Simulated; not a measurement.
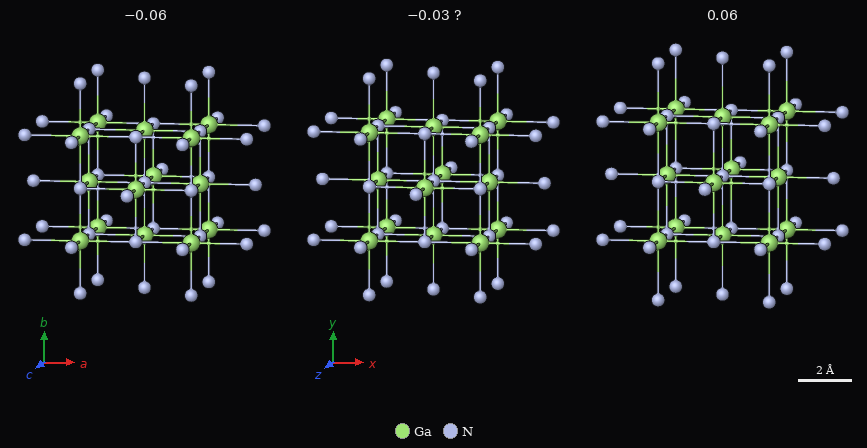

A scan of solid GaN (Fm-3m): the cell is strained along y alone, with the atoms kept at their fractional coordinates. x, y and z are the Cartesian axes of the input. A ball-and-stick model of the conventional cell (4 times the calculation's cell), seen along the c axis, with a slight tilt. Lengths and directions refer to the drawn axes.

Computed with an electronic-structure code, DFT PBEsol, scalar-relativistic, plane waves, PAW. Set-up: plane-wave cutoff 420 eV; k-point mesh 14 × 14 × 14; occupations gaussian; smearing width 0.03 eV; no spin polarisation. Energies (free energies at the smearing named) are counted from the cell as listed in its source, which wasn't relaxed.

```json
{"strain": "−0.0600", "E − E(ref) (meV/atom)": "13.2"}
{"strain": "−0.0450", "E − E(ref) (meV/atom)": "0.7"}
{"strain": "−0.0300", "E − E(ref) (meV/atom)": "?"}
{"strain": "−0.0150", "E − E(ref) (meV/atom)": "−4.9"}
{"strain": "0.0000", "E − E(ref) (meV/atom)": "0.0"}
{"strain": "0.0150", "E − E(ref) (meV/atom)": "8.9"}
{"strain": "0.0300", "E − E(ref) (meV/atom)": "21.1"}
{"strain": "0.0450", "E − E(ref) (meV/atom)": "35.9"}
{"strain": "0.0525", "E − E(ref) (meV/atom)": "44.2"}
{"strain": "0.0600", "E − E(ref) (meV/atom)": "53.0"}
```

One row is withheld. What is its energy?

Answer. A straight line between the two neighbours gives −2.1 meV/atom. A cubic through the four nearest rows (−0.0600, −0.0450, −0.0150, 0.0000) gives, with Lagrange weights, (−0.1667)(13.2) + (0.6667)(0.7) + (0.6667)(−4.9) + (−0.1667)(0.0) = −5.0 meV/atom. The calculation gives −5.0 meV/atom, so the cubic is right to the digits shown and the straight line 2.9 meV/atom too high, as the curve bends upwards here.

The whole profile:

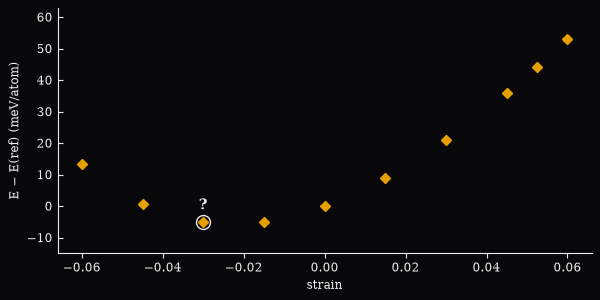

Timing: 10 of the runs behind this (PBEsol single point; inputs of 2 atoms) needed 1.4 to 2.2 s of wall time each (median 1.9 s), on one thread (processor not recorded). Launch command: `dft run input.yaml --threads 1 --pin off --max-ram 1228MiB --backend cpu --events-out ev --progress --plain --runs-dir out`. The program was a development build.
